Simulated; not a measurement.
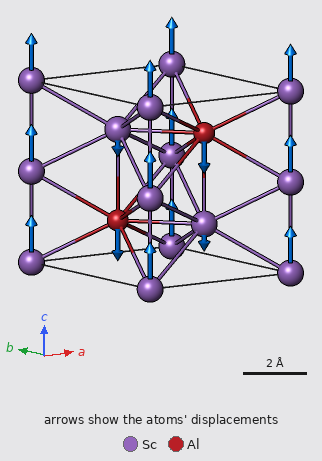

One vibrational mode of solid Sc₂Al at the zone centre. The blue arrows give the relative displacements of the atoms. The picture is a ball-and-stick view of the cell of the calculation, seen from a free direction.

Level of theory: DFT PBEsol, scalar-relativistic, plane waves, PAW. Settings: plane-wave cutoff 420 eV; k-point mesh 12 × 12 × 6; occupations fermi dirac; smearing width 0.15 eV; no spin polarisation.

The frequencies depend somewhat on the k-mesh and the smearing.

**Describe the mode and give its frequency.**

This is the A₂u mode at 204 cm⁻¹, optical level 4 of 10, counted from below, infrared-active by symmetry. The Sc (2a) sublattice moves against the Al and Sc (2d) sublattices, along c; the kinetic energy is shared as Sc 73 %, Al 27 %. In this calculation the crystal has no gap, so free carriers would screen its infrared response.

Timing: the PBEsol phonon run behind this took 2.2 min of wall time on 2 threads of AMD EPYC 9R45 (Zen 5), with a peak memory of 3.7 GiB. The host was shared, and the program was a development build.
